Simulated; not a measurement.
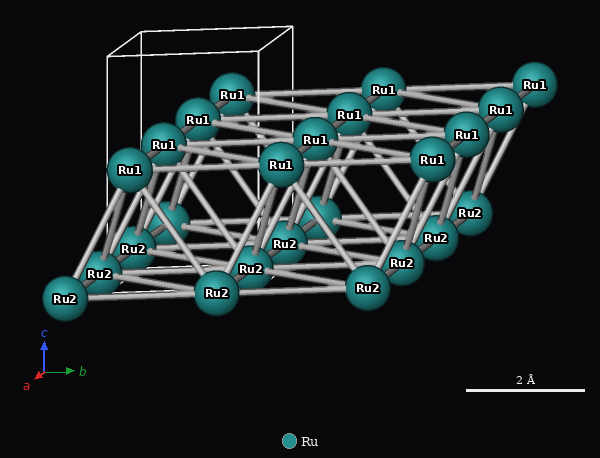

Figure 1. The structure as given in the input (ball-and-stick view of the reduced cell, repeated 4 × 3 × 1, seen slightly off an axis; atoms are numbered from 1 in the order of the input).

# Single-point calculation of Ru

The run: single-point calculation of Ru (P2₁/m, 2 atoms in the cell). Method and program: DFT, LDA, plane waves, PAW, no spin polarisation.

The structure derives from a Materials Project entry. Some settings of this run were made unusual or wrong on purpose. Figures and captions count atoms from 1; the log counts them from 0 in places.

The input
```yaml
crystal:
  lattice:
    - [4.0741617928, 0.0, 0.0]
    - [0.0, 6.6367525889, -0.0290200909]
    - [0.0, -2.3743338005, 0.9245572209]
  atoms:
    - { symbol: Ru, position: [0.25, 0.3247170575, 0.3192377728] }
    - { symbol: Ru, position: [0.75, 0.6752829425, 0.6807622272] }
basis:
  ecutwfc: 420
kpoints:
  mp_grid: { grid: [9, 5, 36] }
hamiltonian:
  xc: lda
scf:
  occupations: { method: methfessel_paxton, width: 2.0 }
  max_iter: 50
output:
  forces: true
  eigenvalues: true
  stress: true
```

Machine: 4 threads of Intel Xeon @ 2.50GHz (Skylake/Cascade Lake), 32 GiB of memory available, shared host.

Run as:
```bash
dft run input.yaml --threads 4 --pin off --max-ram 8192MiB --backend cpu --events-out ev --progress --plain --runs-dir out
```

Output
```
basis.fft_grid_basis auto: the FFT boxes are laid along the combinations [[1, 0, 0], [0, 1, 2], [0, 0, 1]] of the cell's own vectors, 4.074, 2.623 and 2.548 Å long. The dense box has 30×24×18 points. Along the cell's own vectors, as sized, it would have 30×45×18, 1.88 times as many. basis.fft_grid_basis: typed keeps the cell's own vectors: state it where this run's energies or levels are differenced outside the engine with another run's, or held beside a run that keeps those vectors.
band count auto-derived: 24 (N_el = 32.0; filled up to band 16; 20 by the electrons, moments and atoms)
Engine: dft, x86_64-unknown-linux-gnu
Pseudopotentials: kind: paw
Pseudopotential: Ru, paw, valence charge 16, recommended cutoff 420 eV (normal), Ru.paw
Functional definition: SPW92
  exchange = slater_x
  correlation = pw_c
Crystal: 2 atoms, lattice volume = 24.719 Å³
Basis set: ecut = 420 eV, 483 PW (Γ), FFT grids on a1, a2+2a3, a3
Bands: 24, of which v1, the nominal top of the filled ones, is band 16 counted from 1 (15 counted from 0)
Symmetry: 4 space group operations
Space group: P21/m (ITA 11), of the structure as read, at distance tolerance 2.9e-5 Å
k-points: 455 of 1620
Non-local potential: Ru, projectors of the file, l = 0: 3, l = 1: 2, l = 2: 2, l = 3: 1
PAW form: soft (Blöchl's): semilocal exchange-correlation on the pseudo side does not see the compensation charge
PAW frozen core: Ru, regenerated for the run's functional, and the local potential with it (the file was generated under x = pbe(κ = 0.804, μ = 0.2195149727645171), c = pbe(β = 0.06672455060314922))
PAW one-centre angular grid: Ru, 590 points (default); XC on 64 Gauss nodes
Initial density: superposition of atomic densities (neutral atoms: chi_scale 0, normalization atom), corrected by the library's trained network
Initial wavefunctions: pseudopotential atomic-orbital guess
Functional: x = slater, c = lda
SCF iter   1: F=—  HF=-11516.126428 eV  |F-HF|=—  |Δ(HF+E_count)|=         —  Δρ=1.03e-2  dr2=1.01e-2  ethr=1.77e-3  ⟨swp⟩=4.5  Hψ=46226  notcnv=0
preconditioner: auto → none  [metal: Δε(μ)=0.002 eV  Ē_g=12.499 eV  σ=2.000 eV  W_gap=0.00  n_scr=6 (ndim 8)  ℏωp=29.9 eV  f_vac=0.000  D(μ)=1.89/eV (n_scr^D=22)  sad-step TF]
SCF iter   2: F=—  HF=-11516.124891 eV  |F-HF|=—  |Δ(HF+E_count)|=   1.54e-3  S|Δr|=    0.00e0  Δρ=5.51e-3  dr2=2.64e-3  ethr=3.15e-5  ⟨swp⟩=2.1  Hψ=15855  notcnv=0
SCF iter   3: F=—  HF=-11516.124760 eV  |F-HF|=—  |Δ(HF+E_count)|=   1.31e-4  S|Δr|=    0.00e0  Δρ=4.12e-4  dr2=1.43e-5  ethr=8.25e-6  ⟨swp⟩=2.4  Hψ=15004  notcnv=0
SCF iter   4: F=—  HF=-11516.124764 eV  |F-HF|=—  |Δ(HF+E_count)|=   3.34e-6  S|Δr|=    0.00e0  Δρ=7.42e-5  dr2=8.01e-7  ethr=4.48e-8  ⟨swp⟩=2.0  Hψ=18379  notcnv=0
SCF iter   5: F=-11516.124763 eV  HF=-11516.124763 eV  |F-HF|=2.40e-8  |Δ(HF+E_count)|=   9.10e-8  S|Δr|=    0.00e0  Δρ=1.65e-5  dr2=3.24e-8  ethr=3.13e-10  ⟨swp⟩=5.2  Hψ=47750  notcnv=0
SCF 1 converged in 5 iterations: F = -11516.124763 eV  dr2 = 3.24e-8
  greatest PAW one-centre occupation: 0.999 electrons in one spin orbital (limit 2), on the Ru atom at site 1 (counted from 0), in its partial waves of l = 0
SCF converged after 5 iterations
Stability not checked: this state was not tested for a lower state beside it, because cold or Methfessel-Paxton smearing, or corrected tetrahedra, fill the levels in a way that the test cannot read (fill_not_monotonic; see scf.lower_state_search)
Free energy (F): -11516.124763 eV
Harris-Foulkes:  -11516.124763 eV  (|F-HF|=2.40e-8)
Internal energy: -11516.183800 eV  (E = F + TS)
E sigma→0 (E₀):  -11516.139522 eV
Entropy (-TS):   0.059036 eV (29.518 meV/atom)
Fermi energy:    26.043829 eV
Step filling:    the computed levels leave a gap of 0.0023 eV = 0.0 smearing widths at the electron count; against every level under it full and every level over it empty, smearing changes F+E_penalty+E_count by +134.171 meV and its σ→0 estimate by +119.412 meV
--- Per-component energies (eV) ---
  E_band       = -32.378744
  E_kinetic    = 1038.479901
  E_local      = -2339.132682  (includes V_loc(G=0)·N_el)
  E_nonlocal   = 698.472868
  E_hartree    = 751.412026
  E_xc         = -382.522620
  E_vxc        = -482.334726  (∫ρ·V_xc dr)
  E_paw        = -6683.587411  (= ΣΔE_a)
  E_vpaw       = -450.683088  (= ΣTr[D̂ρ^β])
  E_aug_tail   = -0.000449  (compensation charges beyond the density's cutoff)
  E_ewald      = -4600.448803
  E_core_change = 1.143370  (= ΣΔE_core)
  E_smearing   = 0.059036  (= −TS)
  E_closure    = 0.000000  (closes the sum)
  Σ components = -11516.124763   (vs F -11516.124763, Δ=0.00e0)
--- Forces (eV/Å), atoms counted from 1 ---
  atom   1  Ru     0.00000000    -0.06396926    -0.02408801
  atom   2  Ru     0.00000000     0.06396926     0.02408801
  max |Σ_I F_I| component: 3.47e-18 eV/Å
--- Stress (GPa, compression-positive) ---
       34.836277       0.000000       0.000000
        0.000000      44.827885      -0.868495
        0.000000      -0.868498       4.633092
  P = ⅓ Tr σ = 28.0991 GPa (280.991 kbar)
--- Band table (eV; the first three rows and the last of 455) ---
  k-point 0: bands = ["-47.1339", "-46.7994", "-17.9141", "-16.7153", "-16.5412", "-16.4227", "-16.3051", "-16.2777", "17.4643", "18.9911", "21.9046", "22.9778", "23.5797", "23.8134", "24.2139", "24.6287", "24.8633", "27.4289", "27.5220", "27.8257", "37.8807", "40.6659", "43.6719", "44.5109"]
  k-point 1: bands = ["-47.1245", "-46.7974", "-17.8913", "-16.7486", "-16.5652", "-16.4581", "-16.3145", "-16.2915", "17.6590", "19.1350", "21.7578", "22.9595", "23.6812", "23.7342", "24.3462", "24.4418", "24.9862", "26.1420", "27.5908", "29.4205", "37.8374", "40.9125", "43.9100", "44.7362"]
  k-point 2: bands = ["-47.0975", "-46.7921", "-17.8251", "-16.8410", "-16.6436", "-16.5450", "-16.3432", "-16.3324", "18.2098", "19.5086", "21.4581", "22.9293", "23.2263", "23.8892", "24.1249", "24.7321", "25.2319", "25.3540", "27.7540", "31.3597", "37.6959", "41.4007", "44.5335", "44.9344"]
  k-point 454: bands = ["-46.8955", "-46.8609", "-17.5953", "-17.5075", "-16.7331", "-16.6257", "-16.5617", "-16.5136", "19.5002", "19.8191", "21.0339", "21.4572", "24.1081", "24.5221", "24.7382", "25.2148", "27.1240", "27.4763", "27.9773", "29.3386", "39.4528", "40.3298", "42.3685", "43.4385"]
```

Outcome

| quantity | value |
| --- | --- |
| outcome | converged |
| space group (tolerance 0.01 Å) | P2₁/m (11) |
| electrons treated | 32 |
| free energy | −11516.1248 eV |
| Fermi energy | 26.044 eV |
| gap on the k-point mesh | none (metallic) |
| pressure | 28.10 GPa |
| largest force (length of the vector) | 0.068 eV/Å |
| wall time | 3.9 s (CPU time 14 s) |
| peak memory | 0.53 GiB |

Diagnosis

The input was spoiled on purpose: a smearing of electronvolts (`scf.occupations`). So wide a smearing fills empty bands and washes out gaps and moments. The run converged all the same; its numbers are those of the faulty input and shouldn't be used.
